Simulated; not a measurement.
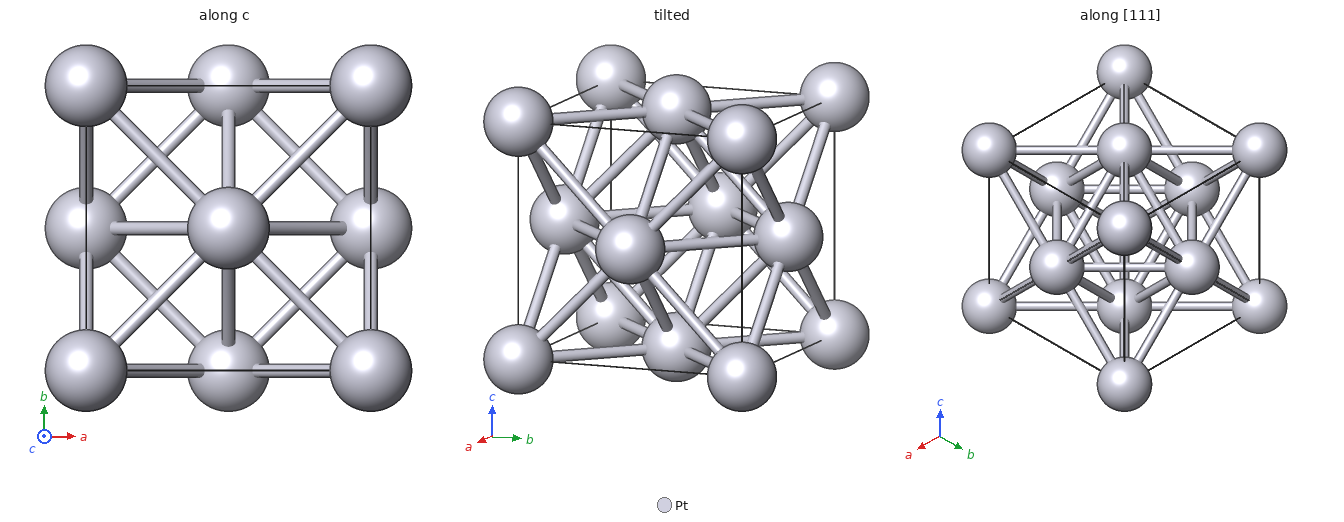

An orthographic ball-and-stick view of the structure, along the c axis, slightly off an axis and along [111]. The conventional unit cell is drawn as a box. Cell: a = 3.940 Å, b = 3.940 Å, c = 3.940 Å, α = 90.00°, β = 90.00°, γ = 90.00°.

State composition, symmetry and coordination.

The element is platinum. Space group Fm-3m (No. 225), lattice face-centred cubic. Among the common structure types it is face-centred cubic (Cu type). The cell holds four atoms. Pt bonds to twelve Pt in a cuboctahedral arrangement at about 2.8 Å. The bonds build a three-dimensional framework.

The cell started as a measured structure from the Crystallography Open Database. Earlier steps of the study may have refined or changed the cell and positions. The program was used for an electronic-structure calculation on it.

Cost: the r2SCAN single point behind this needed 11 s of wall time on one thread of Arm Neoverse V2, with a peak memory of 0.44 GiB. The host was shared, so the time is rough. The program was a development build.
